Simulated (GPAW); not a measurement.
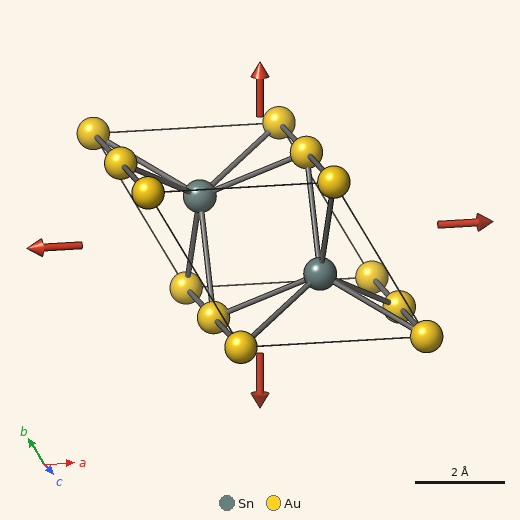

SnAu, nickel arsenide (NiAs) type, space group P6₃/mmc (No. 194). The run's cell of 4 atoms is drawn unstrained, with atoms on its boundary repeated; the arrows mark the Cartesian directions x (along a) and y, along which it is stretched or compressed while the other dimension is held. The atoms keep their fractional positions. The cell is a structure as deposited in the Crystallography Open Database.

Alike in all runs: GPAW 26.7.0; functional PBEsol; potentials PAW data sets generated in the run's folder for this functional; cutoff 600 eV; k mesh 5 × 5 × 4 on the run's cell of 4 atoms; occupations fermi-dirac, width 0.05 eV; no spin polarisation; no spin-orbit coupling. Stress is positive in compression, averaged over the directions named.

```tsv
strain (%)	ΔE (meV/atom)	stress along x/y (GPa)	stress across, z (GPa)
−4	68.7	12.21	10.14
−2	?	?	?
−1	6.7	3.56	4.11
0	0.0	1.29	2.56
+1	-0.7	-0.73	1.20
+2	3.9	-2.51	0.02
+4	27.2	-5.47	-1.88
```

Question: How stiff is the crystal along the strain, and what belongs in the row left out?

Answer: The slope at zero strain is -220 GPa per unit strain, so the clamped-ion biaxial stiffness at fixed height (C11 + C12 in these axes where the plane is isotropic) is about 220 GPa. The fit puts the stress at −2 % at 6.23 GPa. The run gave 6.12 GPa along, 5.86 GPa across and ΔE = 19.9 meV/atom.

Question: At which strain does the stress along the strained direction vanish?

Answer: Near +0.6 %: the cell as given is compressed along it at this level of theory (1.3 GPa), so the energy is least there and not at zero.

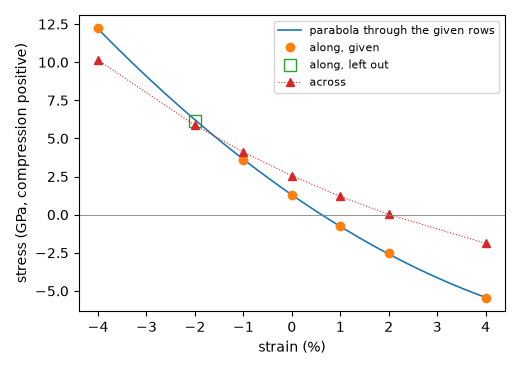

Stress against strain.

Caveat: the density grid can change from cell to cell, which puts small steps into energies and stress; spin-orbit coupling is left out, which matters for Au, if less for volumes and forces than for levels.

Cost: 7 timed runs behind this (PBEsol single point; inputs of 4 atoms) took 39 to 49 s of wall time each (median 40 s), on one thread of Arm Neoverse V2. The hosts were shared with other jobs.
